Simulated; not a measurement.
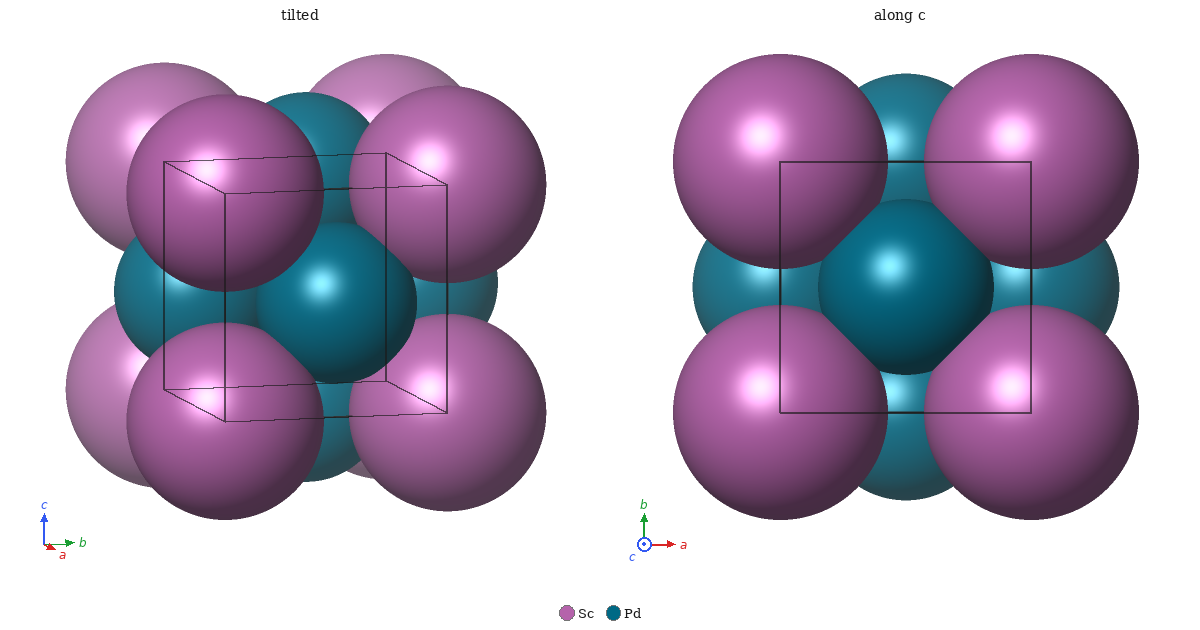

Structure drawing (space-filling), viewed slightly off an axis and along the c axis. Thin lines show the conventional unit cell, with boundary atoms drawn in all their periodic places.

Cell: a = 3.97 Å, b = 3.97 Å, c = 3.97 Å, α = 90.00°, β = 90.00°, γ = 90.00°.

The composition is ScPd3.

> Identify the space group.

Pm-3m (No. 221), with Sc on 1a and Pd on 3c.

> Which textbook structure type do you recognise?

Cu₃Au (L1₂) type.

The structure comes from a structure as deposited in the Crystallography Open Database. Earlier steps of the study may have refined or changed the cell and positions. The program was used for an electronic-structure calculation on it.

At this level of theory the cell isn't at rest (compressed, at 4 GPa), so its distances can differ from those at equilibrium, the more so the softer the solid.

Timing: the PBE single point behind this (4 atoms in its input) needed 1.4 s (wall time) on one thread of Arm Neoverse V2, with a peak memory of 0.3 GiB. The host was shared, so the time is rough. The program was a development build.
